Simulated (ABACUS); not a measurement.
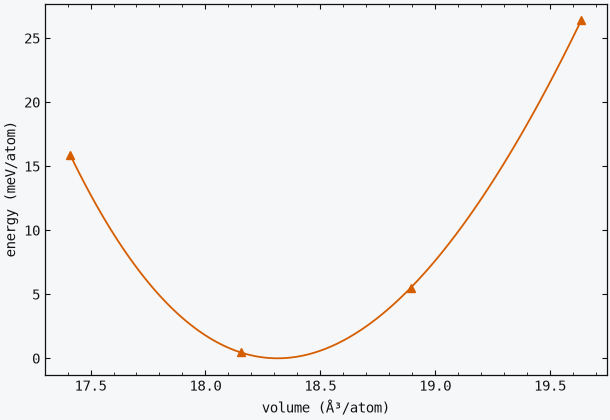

Plotted: energy against volume.

How it was computed, with ABACUS 3.10.1: DFT in plane waves or numerical atomic orbitals with pseudopotentials, no spin polarisation; energies at scaled volumes of the given cell, shape and fractions fixed, counted from the fit's minimum, third-order Birch-Murnaghan fit. Level: SCAN.

**For which of these solids was it computed?**
A. Ge, I4_1/amd (No. 141)
B. Ti, Im-3m (No. 229)
C. SiC, F-43m (No. 216)

A, Ge: energy from 0.46 meV/atom to 26.38 meV/atom, V0 18.31 Å³/atom, B0 103 GPa. The others give: SiC, energy from 1.56 meV/atom to 33.91 meV/atom, V0 10.4 Å³/atom, B0 219 GPa; Ti, energy from 0.31 meV/atom to 46.48 meV/atom, V0 17.21 Å³/atom, B0 125 GPa.

For Ge, limits of the calculation: home made orbitals; the atomic fractions, and in a volume scan the shape, are frozen while scaling, which makes layered, chain and framework solids too stiff.

For Ti, limits of the calculation: coarse k mesh.

Timing: 15 timed runs behind this (SCAN equation of state) took 4.6 to 55 s of wall time each (median 7.4 s), on 4 MPI ranks of various Intel Xeon processors. Launch command: `OMP_NUM_THREADS=1 mpirun -np 4 abacus > log`. The hosts were shared with other jobs, which can slow a run.
